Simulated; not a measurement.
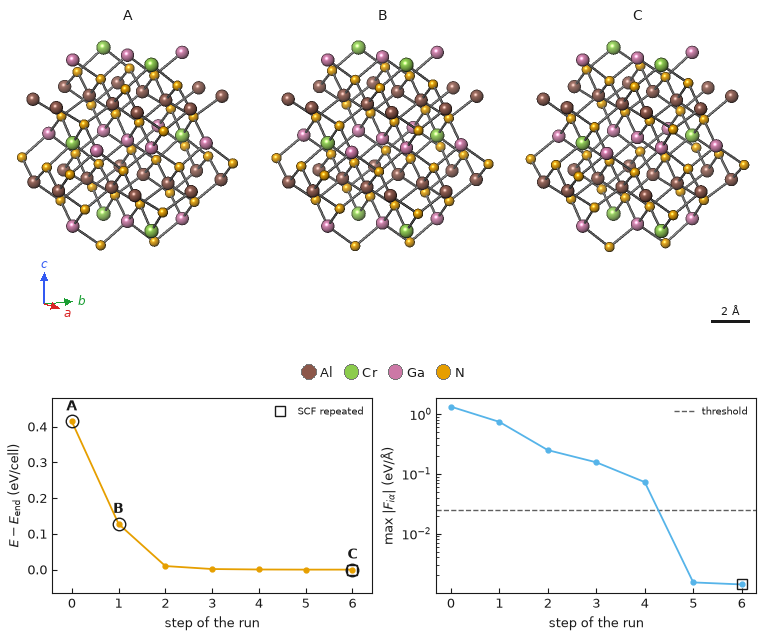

Frames of a relaxation of a defect cell of composition Al4CrGa3N8 (cell charge +1) (coarse preliminary run), marked on the history of the run. A ball-and-stick model of the atoms within 5.8 Å of the atom that moves most (axes of the conventional cell (2 times the calculation's cell)), seen slightly off an axis. Lengths and directions refer to the drawn axes.

Case: Cr on a Ga site (a), charge +1, atoms relaxed at the host's cell.

These are results of DFT PBE, scalar-relativistic, plane waves, PAW, not measurements.

Input
```yaml
crystal:
  lattice:
    - [3.1682734786, 3.1682734786, -4.4631407452]
    - [-3.1682734786, 3.1682734786, 4.4631407452]
    - [3.1682734786, -3.1682734786, 4.4631407452]
  atoms:
    - { symbol: Al, position: [0.5144681478, 0.5072340739, 0.5072340739] }
    - { symbol: Al, position: [0.4855318522, -0.0072340739, -0.0072340739] }
    - { symbol: Al, position: [0.0, -0.0072340739, 0.5072340739] }
    - { symbol: Al, position: [0.0, 0.5072340739, -0.0072340739] }
    - { symbol: Cr, position: [0.5, 0.5, 0.0], spin: 3.0 }
    - { symbol: Ga, position: [0.5, 0.0, 0.5] }
    - { symbol: Ga, position: [0.0, 0.0062138039, 0.0062138039] }
    - { symbol: Ga, position: [0.0, 0.4937861961, 0.4937861961] }
    - { symbol: "N", position: [0.2627239181, 0.363717705, 0.6264416232] }
    - { symbol: "N", position: [0.2447771239, 0.8729437, 0.1177208239] }
    - { symbol: "N", position: [0.7552228761, 0.8729437, 0.6281665761] }
    - { symbol: "N", position: [0.7372760819, 0.363717705, 0.1009937869] }
    - { symbol: "N", position: [0.7552228761, 0.3822791761, 0.6270563] }
    - { symbol: "N", position: [0.7372760819, 0.8735583768, 0.136282295] }
    - { symbol: "N", position: [0.2447771239, 0.8718334239, 0.6270563] }
    - { symbol: "N", position: [0.2627239181, 0.3990062131, 0.136282295] }
  host:
    lattice:
      - [3.1682734786, 0.0, 0.0]
      - [0.0, 3.1682734786, 0.0]
      - [0.0, 0.0, 4.4631407452]
    atoms:
      - { symbol: Al, position: [0.5, 0.5, 0.5] }
      - { symbol: Ga, position: [0.0, 0.0, 0.0] }
      - { symbol: "N", position: [0.5, 0.0, 0.7382749166] }
      - { symbol: "N", position: [0.0, 0.5, 0.2617250834] }
total_charge: 1
basis:
  ecutwfc: 420
  xc_grid: 2
kpoints:
  mp_grid: { grid: [1, 1, 1], shift: [0.0, 0.0, 0.0] }
hamiltonian:
  xc: pbe
scf:
  occupations: { method: gaussian, width: 0.01 }
output:
  forces: true
  stress: false
  eigenvalues: true
  populations: true
  charged_corrections:
    defect_position: [0.5, 0.5, 0.0]
    epsilon: [[9.6244, 0.0, 0.0], [0.0, 9.6244, 0.0], [0.0, 0.0, 9.6691]]
magnetization:
  spin_polarized: true
relax:
  adjacent_minimum: "off"
  f_tol: 0.025
  max_steps: 45
```

Run as
```bash
dft run input.yaml --threads 4 --pin off --max-ram 8192MiB --backend cpu --events-out ev --progress --plain --runs-dir out
```

Describe the path.

After 5 accepted moves (6 points after the start) the energy has fallen by 0.414 eV per cell of the calculation. The largest force component goes from 1.3 to 0.0014 eV/Å. 1 step only repeated the SCF at the same geometry. The largest moves, 0.15 Å, are those of Ga7 and Ga8. Ga8 goes along +c. By element the largest moves are Ga 0.15 Å, N 0.14 Å, Al 0.05 Å. Cr stays in place. The lattice vectors keep their values. Some distances before and after: Al1–N16 1.921 → 1.970 Å, Cr5–N12 1.934 → 1.890 Å, Ga7–N14 2.030 → 1.998 Å, Ga7–N10 1.955 → 1.978 Å. Bond angles that change, for instance: N9–Cr5–N12 102.0° → 110.3°, Al1–N16–Al4 116.1° → 108.4°, N10–Ga6–N11 109.9° → 103.2°. The run took 5.9 s on 4 threads of Arm Neoverse V2, with other jobs on the host, peak memory 0.45 GiB. From step 0 to 1: Ga atoms move most (0.09 Å), energy −0.287 eV per cell of the calculation. From step 1 to 6: N atoms move most (0.07 Å), energy −0.128 eV per cell of the calculation.

| step | E − E(0), meV/atom | largest force component, eV/Å | note |
| --- | --- | --- | --- |
| 0 | 0.00 | 1.3373 |  |
| 1 | -17.92 | 0.7439 |  |
| 2 | -25.28 | 0.2504 |  |
| 3 | -25.80 | 0.1565 |  |
| 4 | -25.88 | 0.0730 |  |
| 5 | -25.90 | 0.0015 |  |
| 6 | -25.90 | 0.0014 | same geometry, SCF repeated |

Limits of the set-up: the periodic images lie only 6.3 Å apart, so the values are limited by the cell's size; the cell is charged, on a uniform background, and energies carry no finite-size correction.
